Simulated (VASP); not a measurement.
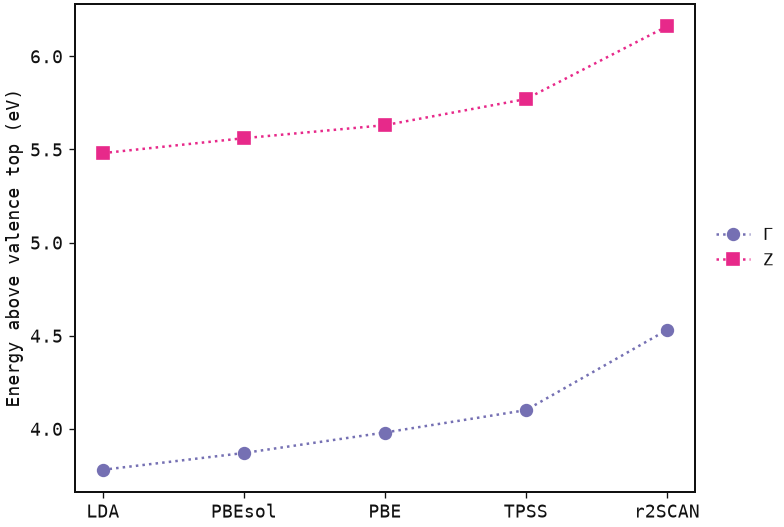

Lowest conduction level at each named k point, counted from the valence-band top at Γ, by several methods on one cell of rutile-type HfO₂, space group P4_2/mnm, 6 atoms in the cell; a = 4.814 Å, c = 3.205 Å (tetragonal axes). All runs are without spin-orbit coupling and carry no moments.

Does TPSS shift these levels rigidly from PBE?

Answer. The shifts are +0.12 eV at Γ and +0.14 eV at Z, and at points that aren't plotted +0.12 eV (X), +0.13 eV (M), +0.09 eV (R) and +0.12 eV (A): over the named points that both runs hold, a spread of 0.05 eV on a mean of 0.12 eV, so one shift describes them well.

How do the methods rank at Γ?

Answer. From low to high: LDA 3.78, PBEsol 3.87, PBE 3.98, TPSS 4.10, r2SCAN 4.53 eV.

Do the methods agree on which of these conduction levels is lowest?

Answer. Yes: all put it at Γ.

| method | program | Γ (eV) | Z (eV) |
| --- | --- | --- | --- |
| LDA | VASP | 3.78 | 5.48 |
| PBEsol | VASP | 3.87 | 5.56 |
| PBE | VASP | 3.98 | 5.63 |
| TPSS | VASP | 4.10 | 5.77 |
| r2SCAN | VASP | 4.53 | 6.16 |

Settings. LDA: VASP PAW LDA potentials, release 64 (Hf_pv, O), 7×7×10 k mesh, 900 eV cutoff, Gaussian smearing of 0.05 eV (VASP 6.6.1). PBEsol: VASP PAW PBE potentials, release 64 (Hf_pv, O), 6×6×8 k mesh, 520 eV cutoff, Fermi-Dirac smearing of 0.05 eV (VASP 6.6.1). PBE: VASP PAW PBE potentials, release 64 (Hf_pv, O), 8×8×12 k mesh, 800 eV cutoff, Gaussian smearing of 0.01 eV (VASP). TPSS: VASP PAW PBE potentials, release 64 (Hf_pv, O), 6×6×8 k mesh, 520 eV cutoff, Fermi-Dirac smearing of 0.05 eV (VASP 6.6.1). r2SCAN: VASP PAW PBE potentials, release 64 (Hf_pv, O), 6×6×8 k mesh, 520 eV cutoff, Fermi-Dirac smearing of 0.05 eV (VASP).

These are five of the 15 methods that were run on this cell. Spin-orbit coupling is left out, which matters for Hf. LDA, GGA and most meta-GGA functionals understate gaps. The usual form of HfO2 is monoclinic. PBEsol, TPSS and r2SCAN: the PAW data sets were made with another functional.

Time and hardware: 5 timed runs behind this (inputs of 6 atoms) took 95 s to 35 min of wall time each (median 5.9 min), on one MPI rank of various Intel Xeon processors. Among them: LDA single point, 95 s; PBEsol band structure, 4 min; r2SCAN band structure, 5.9 min; TPSS band structure, 7.2 min. Launch command: `mpirun -np 1 vasp_std > vasp.out`. Each time covers all that its run computed. The hosts were shared with other jobs.
